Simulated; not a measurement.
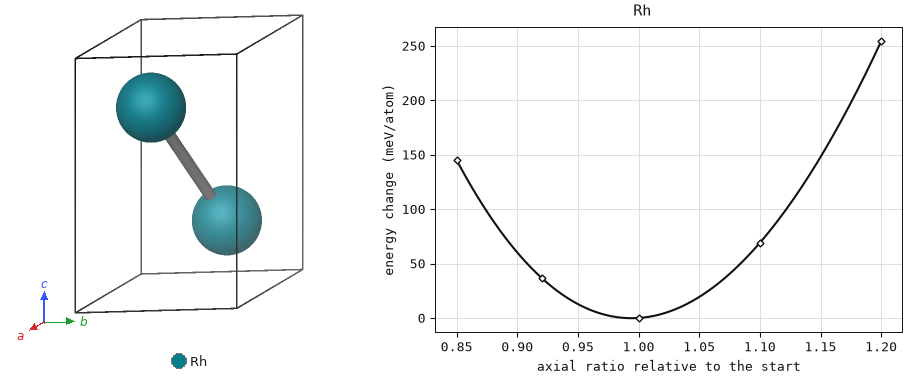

The picture above shows the energy change against relative axial ratio for Rh, space group P6_3/mmc (No. 194). The cell is drawn beside the plot.

Structure:
```
CELL_PARAMETERS angstrom
2.73098 0.00000 0.00000
-1.36549 2.36510 0.00000
0.00000 0.00000 4.42849
ATOMIC_POSITIONS crystal
Rh 0.66667 0.33333 0.75000
Rh 0.33333 0.66667 0.25000
```

Calculation: deformation of a crystal at fixed volume, lengths along the axis scaled against those across it, fractional coordinates fixed, by plane-wave density functional theory with PAW datasets, free energies less that of the undisturbed cell, pressure positive in compression; scalar-relativistic. Level: r2SCAN, no spin polarisation.

```json
{"setting": "wave cutoff", "value": "500 eV"}
{"setting": "k mesh", "value": "24×24×12"}
{"setting": "occupations", "value": "Gaussian"}
{"setting": "smearing width", "value": "0.15 eV"}
{"setting": "k shift", "value": "(0, 0, 0) (mesh steps)"}
{"setting": "start", "value": "as given"}
{"setting": "path", "value": "axial"}
{"setting": "axis direction", "value": "(0, 0, 1) (Cartesian unit vector)"}
```

From this curve and the settings, what does the calculation give for the pressure at the same points?

The pressure goes from −2.7 GPa at relative axial ratio 0.85 to 0.6 GPa at 1.20, not monotonically, with a low of −9.6 GPa at 1.00, and changes sign near 1.19.

| axial ratio relative to the start | pressure (GPa) |
| --- | --- |
| 0.85 | −2.7 |
| 0.92 | −7.6 |
| 1.00 | −9.6 |
| 1.10 | −7.1 |
| 1.20 | 0.6 |

Note: reference crystal is not relaxed; the atomic fractions, and in a volume scan the shape, are frozen while scaling, which makes layered, chain and framework solids too stiff.

Time and hardware: 4 of the runs behind this (r2SCAN single point; inputs of 2 atoms) took 23 to 32 s of wall time each, on one thread of Intel Xeon Platinum 8259CL (Skylake/Cascade Lake). Launch command: `dft run input.yaml --threads 1 --pin off --max-ram 2560MiB --backend cpu --events-out ev --progress --plain --runs-dir out`. The hosts were shared, so the times are rough. The program was a development build.
